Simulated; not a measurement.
# Band-structure calculation of Ti2Pd

System: Ti2Pd (3 atoms in the cell).
Method: DFT, PBEsol, all-electron LAPW, scalar-relativistic, no spin polarisation.

The structure derives from an entry of the Crystallography Open Database. It belongs to a series of runs on one base structure; here: equal xx and yy strain of -2 %. Figures and captions count atoms from 1; the log counts them from 0 in places.

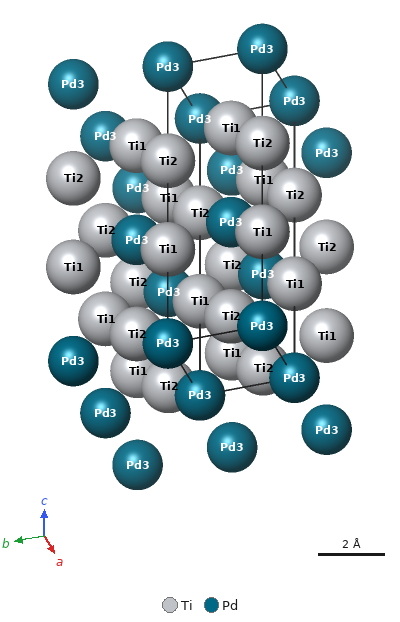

Figure 1. The input geometry (spheres-only view of the cell 2 times as large as that of the calculation, set on its symmetry axes, repeated 2 × 2 × 1, seen at an oblique angle; atoms are numbered from 1 in the order of the input). An atom can appear more than once, as a periodic image.

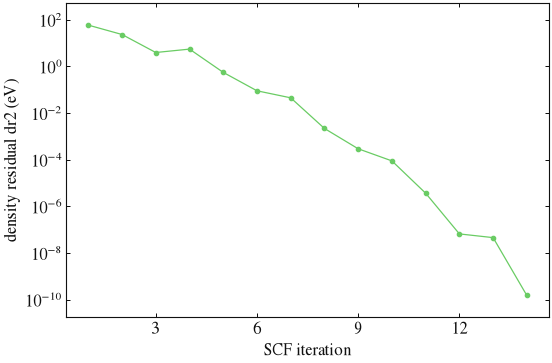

Figure 2. Convergence of the self-consistent field: density residual dr2 against the SCF iteration. The residual falls almost steadily, with no more than small rises.

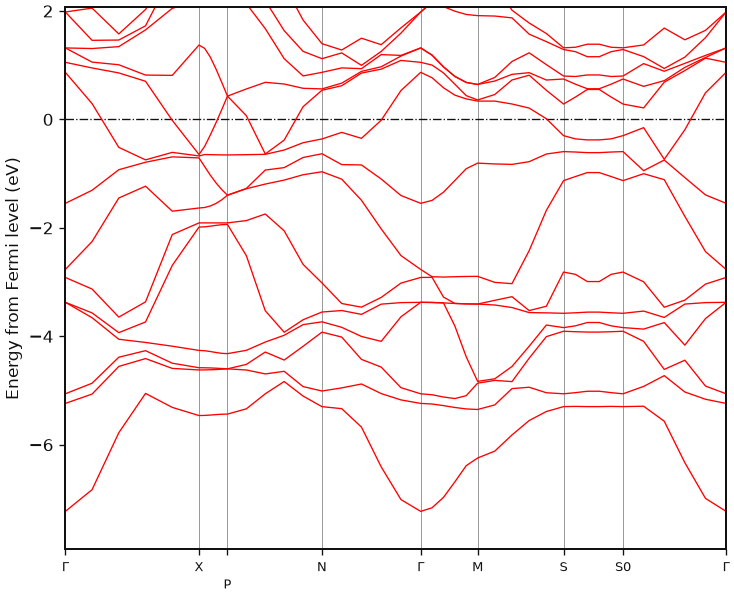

Figure 3. Band structure along Γ–X–P–N–Γ–M–S–S0–Γ, with energies from the Fermi level. Bands cross the Fermi level: a metal at this level of theory.

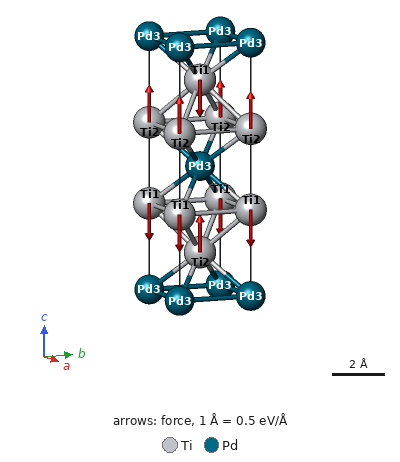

Figure 4. Forces on the atoms as red arrows (ball-and-stick view of the cell 2 times as large as that of the calculation, set on its symmetry axes, seen slightly off an axis; atoms are numbered from 1 in the order of the input). The largest act on Ti1, Ti2 (0.76 eV/Å). The geometry is not a stationary point of this energy.

These pictures come from the run below.

The input:
```yaml
crystal:
  lattice:
    - [-1.5141, 1.5141, 5.027]
    - [1.5141, -1.5141, 5.027]
    - [1.5141, 1.5141, -5.027]
  atoms:
    - { symbol: Ti, position: [0.34, 0.34, 0.0] }
    - { symbol: Ti, position: [0.66, 0.66, 0.0] }
    - { symbol: Pd, position: [0.0, 0.0, 0.0] }
kpoints:
  mp_grid: { grid: [16, 16, 16] }
  band_path:
    path:
      - [0.0, 0.0, 0.0]
      - [0.0, 0.0, 0.5]
      - [0.25, 0.25, 0.25]
      - [0.0, 0.5, 0.0]
      - [0.0, 0.0, 0.0]
      - [0.5, 0.5, -0.5]
      - [0.2726793894, 0.7273206106, -0.2726793894]
      - [-0.2726793894, 0.2726793894, 0.2726793894]
      - [0.0, 0.0, 0.0]
    npoints: 5
scf:
  occupations: { method: fermi_dirac, width: 0.05 }
hamiltonian:
  xc: pbesol
  pseudopotentials: { kind: all_electron, lapw: { basis_error: 0.0005 } }
output:
  forces: true
  stress: true
  eigenvalues: true
```

Launched with:
```bash
dft run input.yaml --threads 1 --pin off --max-ram 4096MiB --backend cpu --events-out ev --progress --plain --runs-dir out
```

Output:
```
LAPW: plane waves up to 8.701 Å⁻¹, error target 5.0e-4 eV per atom; small_component_spin mean_spin; Ti in spheres of 1.307 Å, 12 of its electrons in bands, Dirac shells []; Pd in spheres of 1.371 Å, 28 of its electrons in bands, Dirac shells [] (how accurate: hamiltonian.pseudopotentials.lapw.basis_error, Limitations)
Engine: dft, x86_64-unknown-linux-gnu
Pseudopotentials: kind: all_electron
Pseudopotential: Ti, LAPW, valence charge 12, lapw/all_electron/scalar/gaussian/Ti, Koelling and Harmon's equation, gaussian nucleus
Pseudopotential: Pd, LAPW, valence charge 28, lapw/all_electron/scalar/gaussian/Pd, Koelling and Harmon's equation, gaussian nucleus
Functional definition: PBEsol
  exchange = pbesol_x
  correlation = pbesol_c
Crystal: 3 atoms, lattice volume = 46.098 Å³
Basis set: ecut = 288.4306991623414 eV, 525 PW (Γ), FFT grids on a1+a3, a2+a3, a3, exchange–correlation at level 2
Bands: 32, of which v1, the nominal top of the filled ones, is band 26 counted from 1 (25 counted from 0)
Symmetry: 16 space group operations
Space group: I4/mmm (ITA 139), of the structure as read, at distance tolerance 3.6e-5 Å
k-points: 349 of 4096
Non-local potential: Ti, projectors of the file, none
Non-local potential: Pd, projectors of the file, none
Initial density: superposition of atomic densities (chi_scale 0.1, normalization cell, long waves kept (reshape's long-wave potential 0.01 eV rms))
Initial wavefunctions: plane waves of lowest kinetic energy (no species holds an atomic orbital)
Functional: x = pbesol(κ = 0.804, μ = 0.12345679012345678), c = pbesol(β = 0.046)
SCF iter   1: F=—  HF=-183666.561126 eV  |F-HF|=—  |Δ(HF+E_count)|=         —  Δρ=2.03e-1  dr2=5.89e1  ethr=1.00e-1  ⟨swp⟩=2.1  Hψ=48405  notcnv=0
preconditioner: auto → Kerker (q_TF=auto, 2.784 Å⁻¹)  [metal: Δε(μ)=0.007 eV  Ē_g=3.914 eV  σ=0.050 eV  W_gap=0.03  n_scr=12 (ndim 8)  ℏωp=23.2 eV  f_vac=0.000  D(μ)=2.29/eV (n_scr^D=24)]
SCF iter   2: F=—  HF=-183686.499555 eV  |F-HF|=—  |Δ(HF+E_count)|=    1.99e1  Δρ=1.44e-1  dr2=2.33e1  ethr=1.00e-1  ⟨swp⟩=2.2  Hψ=34353  notcnv=0
SCF iter   3: F=—  HF=-183661.285580 eV  |F-HF|=—  |Δ(HF+E_count)|=    2.52e1  Δρ=7.08e-2  dr2=3.94e0  ethr=4.49e-2  ⟨swp⟩=2.0  Hψ=34202  notcnv=0
SCF iter   4: F=—  HF=-183658.138033 eV  |F-HF|=—  |Δ(HF+E_count)|=    3.15e0  Δρ=6.30e-2  dr2=5.51e0  ethr=7.58e-3  ⟨swp⟩=3.0  Hψ=35204  notcnv=0
SCF iter   5: F=—  HF=-183657.146238 eV  |F-HF|=—  |Δ(HF+E_count)|=   9.92e-1  Δρ=1.96e-2  dr2=5.54e-1  ethr=7.58e-3  ⟨swp⟩=2.0  Hψ=34202  notcnv=0
SCF iter   6: F=—  HF=-183657.020138 eV  |F-HF|=—  |Δ(HF+E_count)|=         —  Δρ=8.08e-3  dr2=8.99e-2  ethr=1.07e-3  ⟨swp⟩=2.0  Hψ=35748  notcnv=0
the basis was enlarged: its passes take 215.8 KiB over the memory plan, 1 of 1 planned eigensolver slots
SCF iter   7: F=—  HF=-183657.011668 eV  |F-HF|=—  |Δ(HF+E_count)|=   8.47e-3  Δρ=6.17e-3  dr2=4.49e-2  ethr=1.73e-4  ⟨swp⟩=2.0  Hψ=34127  notcnv=0
iter 8 solved again at ethr=4.20e-6 eV; its pass at ethr=8.63e-5 eV (dr2=2.19e-3 eV) is discarded
SCF iter   8: F=—  HF=-183656.998079 eV  |F-HF|=—  |Δ(HF+E_count)|=   1.36e-2  Δρ=1.54e-3  dr2=2.18e-3  ethr=4.20e-6  ⟨swp⟩=2.0  Hψ=56930  notcnv=0
SCF iter   9: F=—  HF=-183656.997587 eV  |F-HF|=—  |Δ(HF+E_count)|=   4.92e-4  Δρ=5.54e-4  dr2=2.93e-4  ethr=4.20e-6  ⟨swp⟩=2.0  Hψ=34023  notcnv=0
SCF iter  10: F=—  HF=-183656.997543 eV  |F-HF|=—  |Δ(HF+E_count)|=   4.35e-5  Δρ=2.84e-4  dr2=8.86e-5  ethr=5.64e-7  ⟨swp⟩=2.0  Hψ=34020  notcnv=0
SCF iter  11: F=—  HF=-183656.997517 eV  |F-HF|=—  |Δ(HF+E_count)|=   2.59e-5  Δρ=5.89e-5  dr2=3.65e-6  ethr=1.70e-7  ⟨swp⟩=2.0  Hψ=34020  notcnv=0
iter 12 did not close the SCF: its close was put off for a basis of augmented plane waves that was refined there (scf_convergence_deferred on its scf_iter line)
SCF iter  12: F=-183656.997516 eV  HF=-183656.997516 eV  |F-HF|=6.35e-8  |Δ(HF+E_count)|=   8.34e-7  Δρ=9.04e-6  dr2=6.55e-8  ethr=7.02e-9  ⟨swp⟩=2.0  Hψ=34023  notcnv=0
SCF iter  13: F=—  HF=-183656.997524 eV  |F-HF|=—  |Δ(HF+E_count)|=         —  Δρ=5.84e-6  dr2=4.54e-8  ethr=1.26e-10  ⟨swp⟩=2.0  Hψ=34024  notcnv=0
the basis was enlarged: its passes take 279.9 KiB over the memory plan, 1 of 1 planned eigensolver slots
SCF iter  14: F=-183656.997524 eV  HF=-183656.997524 eV  |F-HF|=5.68e-9  |Δ(HF+E_count)|=   1.58e-8  Δρ=7.90e-7  dr2=1.50e-10  ethr=8.72e-11  ⟨swp⟩=2.0  Hψ=34021  notcnv=0
SCF 1 converged in 14 iterations: F = -183656.997524 eV  dr2 = 1.50e-10
NSCF: frozen V_eff on 41 k-points
SCF converged after 14 iterations
Free energy (F): -183656.997524 eV
Harris-Foulkes:  -183656.997524 eV  (|F-HF|=5.68e-9)
Internal energy: -183656.980685 eV  (E = F + TS)
E sigma→0 (E₀):  -183656.989104 eV
Entropy (-TS):   -0.016839 eV (-5.613 meV/atom)
Fermi energy:    17.707570 eV
--- Per-component energies (eV) ---
  E_band       = -3491.370619
  E_kinetic    = 190077.479224
  E_xc         = -6100.028321
  E_electrostatic = -367634.431588  (all electrons and nuclei)
  E_smearing   = -0.016839  (= −TS)
  E_closure    = 0.000000  (closes the sum)
  E_atoms      = -183636.757816  (free atoms, spherical and without spin; not in F)
  Σ components = -183656.997524   (vs F -183656.997524, Δ=0.00e0)
  Basis errors (estimates in eV, not in F): energy 9.8e-5 per atom: plane waves 8.1e-5 (4.3e-5 summed), levels above the bands 6.7e-24, relativity 1.2e-8, radial functions 1.7e-5, core shells 4.8e-7; eigenvalues (radial functions only) 7.2e-7; not estimated: angular momenta, meshes, grids; target (lapw.basis_error) 5.0e-4; muffin-tin radii Ti 1.307 Å, Pd 1.371 Å
--- Forces (eV/Å), atoms counted from 1 ---
  atom   1  Ti     0.00000000     0.00000000    -0.75602639
  atom   2  Ti    -0.00000000     0.00000000     0.75602639
  atom   3  Pd     0.00000000     0.00000000     0.00000000
  max |Σ_I F_I| component: 2.22e-16 eV/Å
--- Stress (GPa, compression-positive) ---
        4.014598       0.000000       0.000000
        0.000000       4.014598       0.000000
        0.000000       0.000000       1.104884
  P = ⅓ Tr σ = 3.0447 GPa (30.447 kbar)
--- Band table (eV; the first three rows and the last of 349) ---
  k-point 0: bands = ["-308.0189", "-308.0171", "-308.0044", "-308.0044", "-307.9997", "-67.6122", "-38.9507", "-38.8232", "-33.3522", "-33.3255", "-33.3255", "-15.5009", "-15.2180", "-15.2180", "-15.0807", "-15.0154", "-15.0154", "10.4783", "12.4697", "12.6473", "14.3346", "14.3346", "14.7928", "14.9404", "16.1602", "18.5763", "18.7606", "19.0262", "19.0262", "19.6887", "19.6887", "19.9067"]
  k-point 1: bands = ["-308.0189", "-308.0171", "-308.0044", "-308.0044", "-307.9997", "-67.6118", "-38.9465", "-38.8233", "-33.3520", "-33.3283", "-33.3280", "-15.4968", "-15.2333", "-15.2289", "-15.0687", "-15.0306", "-15.0218", "10.6370", "12.5371", "12.7253", "14.1906", "14.2501", "14.7081", "15.1797", "16.2651", "18.3246", "18.7633", "18.8359", "19.0173", "19.2888", "19.7171", "19.9099"]
  k-point 2: bands = ["-308.0189", "-308.0171", "-308.0044", "-308.0044", "-307.9997", "-67.6107", "-38.9347", "-38.8238", "-33.3515", "-33.3360", "-33.3352", "-15.4866", "-15.2642", "-15.2597", "-15.0719", "-15.0472", "-15.0401", "11.0947", "12.7383", "12.9436", "13.9528", "14.0520", "14.4649", "15.6606", "16.5033", "17.7705", "18.5647", "18.7631", "19.0249", "19.1274", "19.6517", "19.8005"]
  k-point 348: bands = ["-308.0189", "-308.0171", "-308.0044", "-308.0044", "-307.9997", "-67.6122", "-38.9476", "-38.8266", "-33.3517", "-33.3256", "-33.3256", "-15.4191", "-15.2195", "-15.2195", "-15.1674", "-15.0137", "-15.0137", "11.4627", "12.3575", "12.8428", "12.8765", "14.3022", "14.3022", "14.8133", "16.9014", "18.0457", "18.0666", "18.3522", "18.3522", "19.6221", "20.3240", "20.8846"]
```

Summary:

- outcome: converged
- space group (tolerance 0.01 Å): I4/mmm (139)
- electrons in bands (core shells apart): 52
- free energy: −183656.9975 eV
- Fermi energy: 17.708 eV
- pressure: 3.04 GPa
- electronic character: metal
- largest force (length of the vector): 0.756 eV/Å
- hardware: 1 thread of Intel Xeon (Sapphire Rapids), 64 GiB of memory available, shared host
- wall time: 3.3 min
- peak memory: 1.6 GiB
